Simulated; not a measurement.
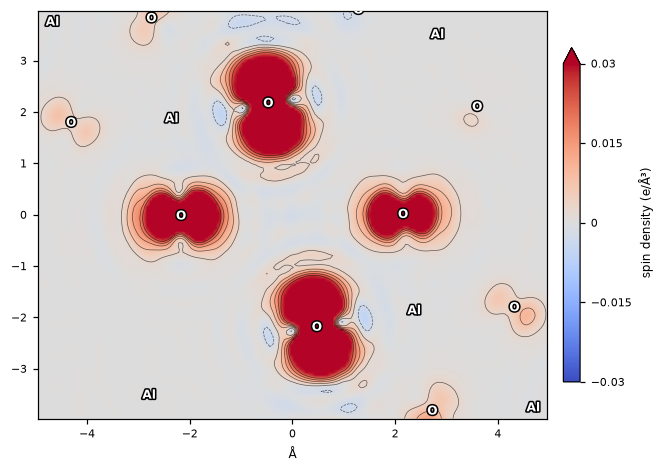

Figure 1: An aluminium vacancy in Al2O3 (60-site supercell, charge −2 at the neutral defect's positions). Spin density (up less down): a map on a plane through the defect site (centre) and two of its neighbours; periodic copies of the defect may show near the edges.

Host space group R3m; k mesh 2×2×1, Gaussian smearing of 0.05 eV; spin-polarised; the charge is compensated by a uniform background, with no correction for the cell's size. The host cell comes from a database of computed structures, not from a measurement. Periodic copies of the defect are only 6.0 Å apart, so its states may overlap. The defect started at one place with small seeded moments; other sites and spin states weren't tried.

Level of theory: DFT PBE, scalar-relativistic, plane waves, PAW.

In a PAW calculation such maps are meaningful between the atoms, not at the nuclei.

Question: How large is the moment, and where does it sit?

Answer: The supercell carries 1.0 μB.
- The unpaired spin is localised: about 95 % of it stands above the even share that like atoms far from the site hold, and over 95 % lies on the six atoms within 2.3 Å of the site, out of 59. The largest shares are on four O atoms 2.2 Å from the site (85 % together) and one O atom 2.2 Å from the site (10 %).
- Shares are sums over atomic cells sized by the Bader volumes.
- Semilocal functionals tend to spread such a state over equivalent atoms; it may sit on fewer of them in truth.
- Semilocal functionals spread out holes in oxides and halides, where they can trap themselves on one or two anions.

Run times: 3.2 min (charged defect) and 6.1 s (perfect supercell), on 4 threads of Intel(R) Xeon(R) Platinum 8375C CPU @ 2.90GHz (Ice Lake) (shared host).
